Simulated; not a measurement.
## Geometry relaxation, with input and output: Si (part 3 of 6)

The same run, continued: Si (26 atoms in the cell); DFT PBEsol, scalar-relativistic, plane waves, PAW, spin-polarised; cutoff 420 eV, 1×1×4 k-mesh, Gaussian smearing of 0.05 eV, collinear spins. The structure derives from an entry of the Crystallography Open Database. It belongs to a series of runs on one base structure; here: wire along [1 1 1], 26 atoms a period.

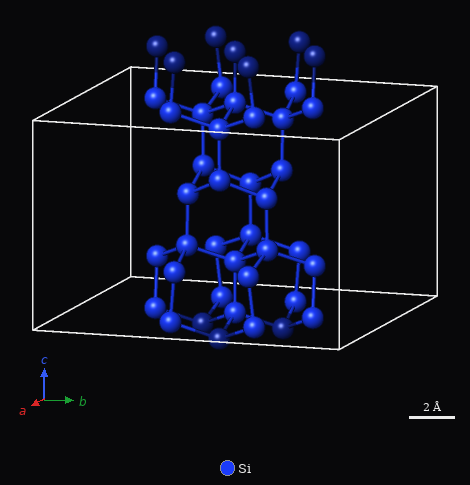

Fig. 1: The geometry at step 2 of the log (ball-and-stick view of the cell of the calculation, with the vacuum cut short, seen slightly off an axis; neighbours outside the cell are drawn fainter).

```
basis re-selected at this cell: Δ(F+E_penalty+E_count) = -8.712e-3 eV, ΔP = +0.005 GPa vs the last step (what re-selecting the basis moved, of the pressure what is left beyond the Pulay correction that the steps carried, after the strain that the cell walked since its last selection, with what the two solves' SCF thresholds leave and, on support functions, any second-order correction that the steps lacked; it is no measure of the basis error at this ecutwfc). The dense FFT grid was sized anew with the basis: this SCF ran on 108×120×72 points, the steps before it on 108×120×64, so part of this shift can come from that change (see relax.cell in the input reference). This SCF's stress stands 1.23e-2 GPa from its target on what of the cell is left free (relax.cell.stress_tol is 3.00e-2 GPa) and its largest allowed force component is 1.04e-2 eV/Å (relax.f_tol is 2.00e-2 eV/Å): within both
WARN: The output density's exchange-correlation potential varies sharply where the density is thin. Do not read a vacuum level from v_tot or v_xc, or from such a field of the output density. On a cell that repeats whose density bears no net charge and no dipole along the vacuum's axis use v_es (v_loc + v_h of the components); under efield.dipole_correction with no amplitude use v_es + v_field, which holds any external_charges[].barrier, or the levels of the report's work_function block, which leave it out; under a non-zero efield.amplitude the vacuum is tilted and has no level; on a cell that repeats and bears such a dipole with no correction it is tilted too, and efield.dipole_correction with no amplitude gives each side of its ramp a level where efield: is served; in a cell that repeats whose density bears a net charge (total_charge, or a fill off its count) it is curved and has none; of a slab under crystal.periodic whose density bears no net charge use v_es, which has a level on each side, short of where the two are joined; of another it falls or rises all the way out and has none; of a slab beside external_charges read slab_vacuum_level instead, which it has where they leave it neutral. The grid or the basis barely resolves most such structure, and the values can differ between equally converged runs; as a rule a tighter scf.convergence.dr2_threshold does not remove it. Where the density itself ripples (under the LDA too) a higher basis.ecutwfc lessens it. The files hold the spikes' plane waves up to the density's cutoff. Files: v_tot_of_output_density and the like, and their columns of v_z.tsv (output.write_potential); v_xc_of_output_density and the like, and their columns of v_comp_z.tsv (output.write_potential_components). Measured: with its Gaussian average of σ = 0.25 Å subtracted twice, the exchange-correlation potential is over 0.1 eV at 8713 of the grid points where the equally averaged density (valence and model cores) is under 1e-3 e/Å³, and 1.11 eV at the most among them, at an averaged density of 2.1e-6 e/Å³. The input density's (outcome.potential() and, of a run that writes arrays, v_tot and v_xc) is over 0.1 eV, so measured, at 8775 points of its own thin density, 1.11 eV at the most. See output.write_potential in the manual, Limitations
SCF converged after 9 iterations
Magnetization: 0.0000 μB (52.0000 up, 52.0000 down)
Absolute magnetization: 0.0000 μB (∫|ρ↑−ρ↓|, with the PAW one-centre terms)
Spin contamination: 0.0000 ħ² per cell (⟨S²⟩ above its minimum at these occupations)
Per-site moments (μB) at R_I (Å): [(-2.1427338905361936e-9, 0.9759849454909664), (-4.372766774508324e-9, 0.9410435179726239), (4.3227305956081986e-10, 0.9616186472405732), (9.086854811642057e-9, 0.9540836278704958), (3.3144841826339016e-10, 0.955336416176437), (-3.797905467740241e-9, 0.954655311838371), (-3.797905506830739e-9, 0.954655311838371), (-2.649147787450502e-10, 0.962843723276145), (4.773177313326859e-10, 0.9695197619336814), (-4.372766773658167e-9, 0.9410435179726239), (4.322730899202094e-10, 0.9616186472405747), (9.086854787385106e-9, 0.954083627870495), (3.3144840733469304e-10, 0.9553364161764365), (4.322730857795395e-10, 0.9616186472405743), (-4.372766757585194e-9, 0.9410435179726239), (3.3144841167170733e-10, 0.9553364161764376), (9.086854804846814e-9, 0.9540836278704956), (-2.1427339169211004e-9, 0.9759849454909664), (4.322730658999057e-10, 0.961618647240573), (-4.372766768518188e-9, 0.9410435179726239), (3.3144841919928614e-10, 0.9553364161764382), (9.086854809284855e-9, 0.9540836278704964), (-3.797905489918316e-9, 0.954655311838371), (-3.797905537516112e-9, 0.954655311838371), (4.77317724622369e-10, 0.9695197619336814), (-2.6491477899156257e-10, 0.9628437232761446)]
Free energy (F): -16140.924769 eV
Harris-Foulkes:  -16140.924769 eV  (|F-HF|=1.82e-12)
Internal energy: -16140.924740 eV  (E = F + TS)
E sigma→0 (E₀):  -16140.924755 eV
Entropy (-TS):   -0.000030 eV (-0.001 meV/atom)
Fermi energy:    -2.464044 eV
--- Per-component energies (eV) ---
  E_band       = -762.421175
  E_kinetic    = 1024.849046
  E_local      = -16679.325374  (includes V_loc(G=0)·N_el)
  E_nonlocal   = 679.908618
  E_hartree    = 7733.907920
  E_xc         = -1409.115541
  E_vxc        = -1199.090813  (∫ρ·V_xc dr)
  E_paw        = -12964.714756  (= ΣΔE_a)
  E_vpaw       = -56.579281  (= ΣTr[D̂ρ^β])
  E_aug_tail   = 0.000169  (compensation charges beyond the density's cutoff)
  E_ewald      = 5472.744601
  E_core_change = 0.820577  (= ΣΔE_core)
  E_smearing   = -0.000030  (= −TS)
  E_closure    = -0.000000  (closes the sum)
  Σ components = -16140.924769   (vs F -16140.924769, Δ=0.00e0)
--- Forces (eV/Å), atoms counted from 1 ---
  atom   1  Si     0.01039362    -0.00000000    -0.00129521
  atom   2  Si    -0.00069041    -0.00198285     0.00238001
  atom   3  Si    -0.00031677    -0.00558218     0.00346265
  atom   4  Si    -0.00080970     0.00541384    -0.00270059
  atom   5  Si    -0.00471697    -0.00276476    -0.00712060
  atom   6  Si     0.00339193     0.00321628    -0.00131437
  atom   7  Si     0.00339193    -0.00321628    -0.00131437
  atom   8  Si    -0.00027051     0.00000000     0.00146719
  atom   9  Si     0.00246096    -0.00000000    -0.00790443
  atom  10  Si    -0.00069041     0.00198285     0.00238001
  atom  11  Si    -0.00031677     0.00558218     0.00346265
  atom  12  Si    -0.00080970    -0.00541384    -0.00270059
  atom  13  Si    -0.00471697     0.00276476    -0.00712060
  atom  14  Si     0.00031677     0.00558218    -0.00346265
  atom  15  Si     0.00069041     0.00198285    -0.00238001
  atom  16  Si     0.00471697     0.00276476     0.00712060
  atom  17  Si     0.00080970    -0.00541384     0.00270059
  atom  18  Si    -0.01039362     0.00000000     0.00129521
  atom  19  Si     0.00031677    -0.00558218    -0.00346265
  atom  20  Si     0.00069041    -0.00198285    -0.00238001
  atom  21  Si     0.00471697    -0.00276476     0.00712060
  atom  22  Si     0.00080970     0.00541384     0.00270059
  atom  23  Si    -0.00339193     0.00321628     0.00131437
  atom  24  Si    -0.00339193    -0.00321628     0.00131437
  atom  25  Si    -0.00246096     0.00000000     0.00790443
  atom  26  Si     0.00027051    -0.00000000    -0.00146719
  max |Σ_I F_I| component: 2.91e-18 eV/Å
--- Stress (GPa, compression-positive) ---
        0.000800      -0.000000      -0.000398
       -0.000000      -0.007864       0.000000
       -0.000398       0.000000       0.012288
  P = ⅓ Tr σ = 0.0017 GPa (0.017 kbar)
--- Band table (eV; the first three rows and the last of 6) ---
  k-point 0 ↑: bands = ["-15.0427", "-13.7141", "-13.4903", "-13.3739", "-13.0444", "-12.0072", "-12.0004", "-11.8058", "-11.5803", "-11.3551", "-11.0567", "-10.6718", "-9.9644", "-9.3452", "-9.3134", "-9.2067", "-9.1613", "-9.1244", "-8.5429", "-8.5105", "-7.7908", "-7.3229", "-7.2026", "-7.0659", "-6.9892", "-6.5227", "-6.4028", "-6.3140", "-6.2874", "-5.7234", "-5.5095", "-5.4399", "-5.2043", "-4.9451", "-4.8484", "-4.8186", "-4.8183", "-4.6937", "-4.3348", "-4.3130", "-4.1391", "-4.1029", "-3.9330", "-3.9238", "-3.8830", "-3.5482", "-3.4933", "-3.2482", "-3.1671", "-3.0995", "-3.0213", "-2.7156", "-2.3209", "-2.0830", "-1.5704", "-1.4816", "-1.3441", "-1.2997", "-1.1896", "-0.6973", "-0.6830", "-0.5732", "-0.4284", "-0.2201", "-0.0783", "0.0995", "0.1231", "0.2839", "0.3026", "0.4819", "0.5180", "0.6603", "0.7457", "0.7712", "0.8280", "0.9663", "1.0718", "1.1410", "1.2158", "1.2515", "1.5926", "1.6159"]
  k-point 1 ↑: bands = ["-15.0169", "-13.8712", "-13.4779", "-13.4171", "-12.7264", "-12.3061", "-12.1081", "-11.5903", "-11.4262", "-11.3250", "-10.8264", "-10.6463", "-9.9877", "-9.9624", "-9.8471", "-9.5336", "-8.8288", "-8.6306", "-8.3808", "-8.2789", "-7.8431", "-7.2303", "-7.1743", "-7.0536", "-6.9546", "-6.6485", "-6.5686", "-6.2906", "-6.1468", "-5.9676", "-5.5282", "-5.3381", "-5.0791", "-4.9989", "-4.8460", "-4.7662", "-4.6728", "-4.6452", "-4.5345", "-4.2523", "-4.0797", "-4.0706", "-4.0454", "-3.8563", "-3.6591", "-3.5928", "-3.4808", "-3.3881", "-3.3140", "-3.2360", "-2.9593", "-2.8490", "-2.3298", "-1.9356", "-1.5971", "-1.5144", "-1.3874", "-1.1357", "-0.9636", "-0.8060", "-0.7742", "-0.5801", "-0.5182", "-0.4610", "-0.1569", "-0.0874", "0.0619", "0.3080", "0.3822", "0.4001", "0.5845", "0.6711", "0.6841", "0.9400", "1.0184", "1.0242", "1.1005", "1.1074", "1.1510", "1.3857", "1.4975", "1.5678"]
  k-point 2 ↑: bands = ["-14.9880", "-14.0011", "-13.4648", "-13.4041", "-12.4623", "-12.4603", "-12.1919", "-11.5932", "-11.3648", "-11.0954", "-10.5438", "-10.4970", "-10.3812", "-10.2855", "-10.0734", "-9.7291", "-8.7895", "-8.4379", "-8.2830", "-8.1031", "-7.7920", "-7.2431", "-7.1929", "-7.1172", "-6.7572", "-6.6451", "-6.5185", "-6.2458", "-6.0746", "-5.9972", "-5.9126", "-5.6756", "-5.1093", "-4.7946", "-4.7803", "-4.6173", "-4.4215", "-4.3928", "-4.3892", "-4.2119", "-4.2068", "-4.1492", "-4.0439", "-3.9943", "-3.8364", "-3.5121", "-3.4939", "-3.4866", "-3.4337", "-3.4200", "-2.9896", "-2.5885", "-2.3251", "-1.9319", "-1.5849", "-1.5621", "-1.5163", "-1.1506", "-1.0690", "-0.8415", "-0.5957", "-0.5834", "-0.4511", "-0.4342", "-0.0795", "0.0482", "0.0717", "0.1191", "0.2370", "0.2453", "0.4805", "0.5614", "0.5714", "0.7024", "0.9855", "1.0758", "1.1156", "1.1217", "1.3972", "1.4406", "1.5869", "1.7485"]
  k-point 2 ↓: bands = ["-14.9880", "-14.0011", "-13.4648", "-13.4041", "-12.4623", "-12.4603", "-12.1919", "-11.5932", "-11.3648", "-11.0954", "-10.5438", "-10.4970", "-10.3812", "-10.2855", "-10.0734", "-9.7291", "-8.7895", "-8.4379", "-8.2830", "-8.1031", "-7.7920", "-7.2431", "-7.1929", "-7.1172", "-6.7572", "-6.6451", "-6.5185", "-6.2458", "-6.0746", "-5.9972", "-5.9126", "-5.6756", "-5.1093", "-4.7946", "-4.7803", "-4.6173", "-4.4215", "-4.3928", "-4.3892", "-4.2119", "-4.2068", "-4.1492", "-4.0439", "-3.9943", "-3.8364", "-3.5121", "-3.4939", "-3.4866", "-3.4337", "-3.4200", "-2.9896", "-2.5885", "-2.3251", "-1.9319", "-1.5849", "-1.5621", "-1.5163", "-1.1506", "-1.0690", "-0.8415", "-0.5957", "-0.5834", "-0.4511", "-0.4342", "-0.0795", "0.0482", "0.0717", "0.1191", "0.2370", "0.2453", "0.4805", "0.5614", "0.5714", "0.7024", "0.9855", "1.0758", "1.1156", "1.1217", "1.3972", "1.4406", "1.5869", "1.7485"]
--- Relaxed structure (25 steps of the walk, 20 accepted, 1 SCFs on fresh bases) ---
  F+E_penalty+E_count = -16140.92476948 eV   max|allowed force component| = 1.039e-2 eV/Å   (the final SCF, on the basis selected at the relaxed cell)
  cell:  # Å, volume = 2644.0285 Å³
    - [15.7, 0.0, 2.755524181569575e-113]
    - [0.0, 17.0, 0.0]
    - [1.6517909912054876e-113, 0.0, 9.90643871563973]
  atoms:
    - { symbol: Si, position: [0.513187106105458, 0.5, 0.24257549818495747] }
    - { symbol: Si, position: [0.3359914030858437, 0.4329024229609539, 0.04260521330870946] }
    - { symbol: Si, position: [0.681078819513865, 0.6251071486901243, -0.004110596438088436] }
    - { symbol: Si, position: [0.5718947348813054, 0.38600278677233657, 0.37086587205393784] }
    - { symbol: Si, position: [0.4287839123191731, 0.5732513273579517, 0.6560541057554551] }
    - { symbol: Si, position: [0.46411313642943525, 0.3451626461676327, 0.22702723690593857] }
    - { symbol: Si, position: [0.46411313642943525, 0.6548373538323674, 0.22702723690593857] }
    - { symbol: Si, position: [0.317534915325908, 0.5, 0.5631530649128125] }
    - { symbol: Si, position: [0.6333670520875535, 0.5, 0.9109789991630746] }
    - { symbol: Si, position: [0.3359914030858437, 0.5670975770390464, 0.04260521330870946] }
    - { symbol: Si, position: [0.681078819513865, 0.3748928513098755, -0.004110596438088436] }
    - { symbol: Si, position: [0.5718947348813054, 0.6139972132276634, 0.37086587205393784] }
    - { symbol: Si, position: [0.4287839123191731, 0.4267486726420481, 0.6560541057554551] }
    - { symbol: Si, position: [0.3189211804861352, 0.3748928513098755, 0.25411059643808853] }
    - { symbol: Si, position: [0.6640085969141561, 0.5670975770390464, 0.20739478669129066] }
    - { symbol: Si, position: [0.5712160876808269, 0.4267486726420481, 0.593945894244545] }
    - { symbol: Si, position: [0.42810526511869446, 0.6139972132276634, 0.879134127946062] }
    - { symbol: Si, position: [0.4868128938945419, 0.5, 0.007424501815042519] }
    - { symbol: Si, position: [0.3189211804861352, 0.6251071486901243, 0.25411059643808853] }
    - { symbol: Si, position: [0.6640085969141561, 0.4329024229609539, 0.20739478669129066] }
    - { symbol: Si, position: [0.5712160876808269, 0.5732513273579517, 0.593945894244545] }
    - { symbol: Si, position: [0.42810526511869446, 0.38600278677233657, 0.879134127946062] }
    - { symbol: Si, position: [0.5358868635705649, 0.3451626461676327, 0.022972763094061453] }
    - { symbol: Si, position: [0.5358868635705649, 0.6548373538323674, 0.022972763094061453] }
    - { symbol: Si, position: [0.3666329479124467, 0.5, 0.3390210008369256] }
    - { symbol: Si, position: [0.682465084674092, 0.5, 0.6868469350871876] }
--- Löwdin populations: 26 sites ---
  site symbol       q [e]    m [muB]
     0     Si      3.9212    -0.0000
     1     Si      3.8405    -0.0000
     2     Si      4.0607     0.0000
     3     Si      3.8916     0.0000
     4     Si      3.9569    -0.0000
     5     Si      3.8866    -0.0000
     6     Si      3.8866    -0.0000
     7     Si      4.0218    -0.0000
     8     Si      3.9032     0.0000
     9     Si      3.8405    -0.0000
    10     Si      4.0607     0.0000
    11     Si      3.8916     0.0000
    12     Si      3.9569    -0.0000
    13     Si      4.0607     0.0000
    14     Si      3.8405    -0.0000
    15     Si      3.9569    -0.0000
    16     Si      3.8916     0.0000
    17     Si      3.9212    -0.0000
    18     Si      4.0607     0.0000
    19     Si      3.8405    -0.0000
    20     Si      3.9569    -0.0000
    21     Si      3.8916     0.0000
    22     Si      3.8866    -0.0000
    23     Si      3.8866    -0.0000
    24     Si      3.9032     0.0000
    25     Si      4.0218    -0.0000
  spilling = 0.016949 (of n_electrons = 104.000000)
```

**Trajectory as extended XYZ (Å, eV, eV/Å), 26 frames, from step=1 to step=26**
```
26
Lattice="15.7000 0.0000 0.0000 0.0000 17.0000 0.0000 0.0000 0.0000 9.4113" Properties=species:S:1:pos:R:3:forces:R:3 step=1 energy=-16127.01990 pressure_GPa=-0.60
Si    7.8500    8.5000    2.3528   -0.0002   0.0000  -0.1059
Si    4.5226    6.5789    0.0000    0.1302   0.4401   0.4508
Si   11.1774   10.4211    0.0000   -0.4460   0.1087   0.4495
Si    8.9591    6.5789    3.1371    0.1180  -0.2045  -0.0884
Si    6.7409   10.4211    6.2742    0.3032  -0.5249   0.0281
Si    7.8500    4.6578    2.3528   -0.3160   0.3326  -0.4493
Si    7.8500   12.3422    2.3528   -0.3160  -0.3326  -0.4493
Si    5.6317    8.5000    5.4899    0.6057   0.0000  -0.0280
Si   10.0683    8.5000    8.6270    0.2364   0.0000   0.0895
Si    4.5226   10.4211    0.0000    0.1302  -0.4401   0.4508
Si   11.1774    6.5789    0.0000   -0.4460  -0.1087   0.4495
Si    8.9591   10.4211    3.1371    0.1180   0.2045  -0.0884
Si    6.7409    6.5789    6.2742    0.3032   0.5249   0.0281
Si    4.5226    6.5789    2.3528    0.4460  -0.1087  -0.4495
Si   11.1774   10.4211    2.3528   -0.1302  -0.4401  -0.4508
Si    8.9591    6.5789    5.4899   -0.3032   0.5249  -0.0281
Si    6.7409   10.4211    8.6270   -0.1180   0.2045   0.0884
Si    7.8500    8.5000    0.0000    0.0002   0.0000   0.1059
Si    4.5226   10.4211    2.3528    0.4460   0.1087  -0.4495
Si   11.1774    6.5789    2.3528   -0.1302   0.4401  -0.4508
Si    8.9591   10.4211    5.4899   -0.3032  -0.5249  -0.0281
Si    6.7409    6.5789    8.6270   -0.1180  -0.2045   0.0884
Si    7.8500    4.6578    0.0000    0.3160   0.3326   0.4493
Si    7.8500   12.3422    0.0000    0.3160  -0.3326   0.4493
Si    5.6317    8.5000    3.1371   -0.2364   0.0000  -0.0895
Si   10.0683    8.5000    6.2742   -0.6057   0.0000   0.0280
26
Lattice="15.7000 0.0000 0.0000 0.0000 17.0000 0.0000 0.0000 0.0000 9.5075" Properties=species:S:1:pos:R:3:forces:R:3 step=2 energy=-16128.90812 pressure_GPa=-0.36
Si    7.8499    8.5000    2.3493    0.0004   0.0000  -0.1145
Si    4.5744    6.7632    0.0354   -0.0284   1.0984   0.2777
Si   10.9918   10.4691    0.0342   -0.9379   0.5770   0.2755
Si    8.9404    6.6113    3.1512    0.3447  -0.5965  -0.0339
Si    6.7850   10.3446    6.3898    0.1653  -0.2858  -0.1165
Si    7.7160    4.7946    2.3421   -0.9683   0.5240  -0.2758
Si    7.7160   12.2054    2.3421   -0.9683  -0.5240  -0.2758
Si    5.7199    8.5000    5.4947    0.3306   0.0000   0.1168
Si   10.0310    8.5000    8.7332    0.6916   0.0000   0.0373
Si    4.5744   10.2368    0.0354   -0.0284  -1.0984   0.2777
Si   10.9918    6.5309    0.0342   -0.9379  -0.5770   0.2755
Si    8.9404   10.3887    3.1512    0.3447   0.5965  -0.0339
Si    6.7850    6.6554    6.3898    0.1653   0.2858  -0.1165
Si    4.7082    6.5309    2.3427    0.9379  -0.5770  -0.2755
Si   11.1256   10.2368    2.3415    0.0284  -1.0984  -0.2777
Si    8.9150    6.6554    5.4946   -0.1653   0.2858   0.1165
Si    6.7596   10.3887    8.7332   -0.3447   0.5965   0.0339
Si    7.8501    8.5000    0.0276   -0.0004   0.0000   0.1145
Si    4.7082   10.4691    2.3427    0.9379   0.5770  -0.2755
Si   11.1256    6.7632    2.3415    0.0284   1.0984  -0.2777
Si    8.9150   10.3446    5.4946   -0.1653  -0.2858   0.1165
Si    6.7596    6.6113    8.7332   -0.3447  -0.5965   0.0339
Si    7.9840    4.7946    0.0348    0.9683   0.5240   0.2758
Si    7.9840   12.2054    0.0348    0.9683  -0.5240   0.2758
Si    5.6690    8.5000    3.1513   -0.6916   0.0000  -0.0373
Si    9.9801    8.5000    6.3897   -0.3306   0.0000  -0.1168
26
Lattice="15.7000 0.0000 0.0000 0.0000 17.0000 0.0000 0.0000 0.0000 9.4857" Properties=species:S:1:pos:R:3:forces:R:3 step=3 energy=-16132.52422 pressure_GPa=-0.48
Si    7.8498    8.5000    2.3445   -0.0002   0.0000   0.0659
Si    4.5815    6.9583    0.0636    0.1445   1.4644   0.2833
Si   10.8191   10.5611    0.0622   -1.3392   0.6073   0.2822
Si    8.9544    6.5868    3.1229    0.3640  -0.6302  -0.0336
Si    6.8118   10.2981    6.3932    0.0412  -0.0714   0.1277
Si    7.5502    4.8983    2.3086   -1.1965   0.8573  -0.2837
Si    7.5502   12.1017    2.3086   -1.1965  -0.8573  -0.2837
Si    5.7736    8.5000    5.4637    0.0830   0.0000  -0.1285
Si   10.0595    8.5000    8.7346    0.7268   0.0000   0.0353
Si    4.5815   10.0417    0.0636    0.1445  -1.4644   0.2833
Si   10.8191    6.4389    0.0622   -1.3392  -0.6073   0.2822
Si    8.9544   10.4132    3.1229    0.3640   0.6302  -0.0336
Si    6.8118    6.7019    6.3932    0.0412   0.0714   0.1277
Si    4.8809    6.4389    2.3092    1.3392  -0.6073  -0.2822
Si   11.1185   10.0417    2.3079   -0.1445  -1.4644  -0.2833
Si    8.8882    6.7019    5.4639   -0.0412   0.0714  -0.1277
Si    6.7456   10.4132    8.7342   -0.3640   0.6302   0.0336
Si    7.8502    8.5000    0.0269    0.0002   0.0000  -0.0659
Si    4.8809   10.5611    2.3092    1.3392   0.6073  -0.2822
Si   11.1185    6.9583    2.3079   -0.1445   1.4644  -0.2833
Si    8.8882   10.2981    5.4639   -0.0412  -0.0714  -0.1277
Si    6.7456    6.5868    8.7342   -0.3640  -0.6302   0.0336
Si    8.1498    4.8983    0.0628    1.1965   0.8573   0.2837
Si    8.1498   12.1017    0.0628    1.1965  -0.8573   0.2837
Si    5.6405    8.5000    3.1226   -0.7268   0.0000  -0.0353
Si    9.9264    8.5000    6.3934   -0.0830   0.0000   0.1285
```

The PBEsol cell relaxation behind this (26 atoms in its input) took 11 min of wall time on 4 threads of AMD EPYC 9R45 (Zen 5), with a peak memory of 5.8 GiB. Launch command: `dft run input.yaml --threads 4 --pin off --max-ram 11264MiB --backend cpu --events-out ev --progress --plain --runs-dir out`. The host was shared, so the time is rough. The program was a development build.
